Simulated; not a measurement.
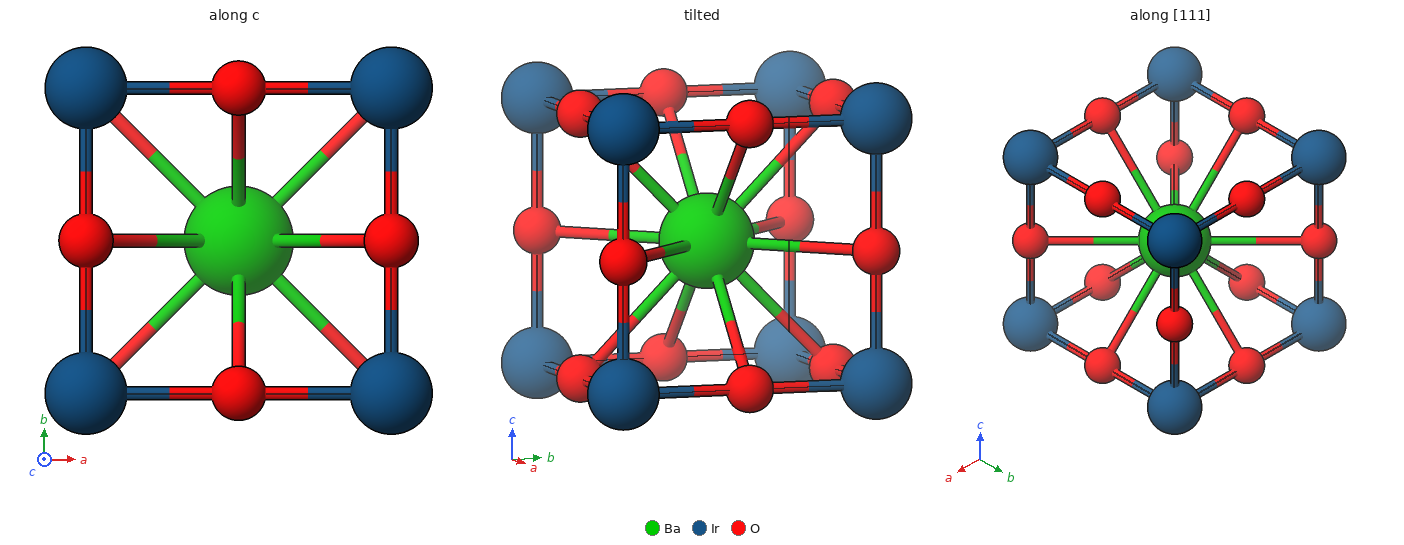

View along the c axis, slightly off an axis and along [111], drawn as a ball-and-stick model. The conventional unit cell is outlined; an atom on or near a face, edge or corner is repeated at each equivalent position.

Unit-cell dimensions: a = 4.30 Å, b = 4.30 Å, c = 4.30 Å, α = 90.00°, β = 90.00°, γ = 90.00°.

A stick is drawn for Ba–O up to 3.65 Å, Ir–O up to 2.69 Å (cut-off distances).

Question: Work out the formula from the picture.

Answer: BaIrO3. The cell holds 1 Ba, 1 Ir, 3 O, counting shared atoms by their share.

Question: Name the space group.

Answer: Pm-3m (No. 221), with Ba on 1b, Ir on 1a and O on 3d.

Question: To which structure type does it belong?

Answer: Cubic perovskite.

Question: How is Ba coordinated?

Answer: Twelve O in a cuboctahedral arrangement at about 3.0 Å.

Question: How do the bonded atoms link up through the crystal?

Answer: The bonds build a three-dimensional framework.

It derives from a structure as deposited in the Crystallography Open Database. Earlier steps of the study may have refined or changed the cell and positions. It went into a calculation with the program.

At this level of theory the cell isn't at rest (stretched, at -13 GPa), so its distances can differ from those at equilibrium, the more so the softer the solid.

The PBE single point behind this (5 atoms in its input) needed 10 s on one thread (processor not recorded). Launch command: `dft run input.yaml --threads 1 --pin off --max-ram 1331MiB --backend cpu --events-out ev --progress --plain --runs-dir out`. The program was a development build.
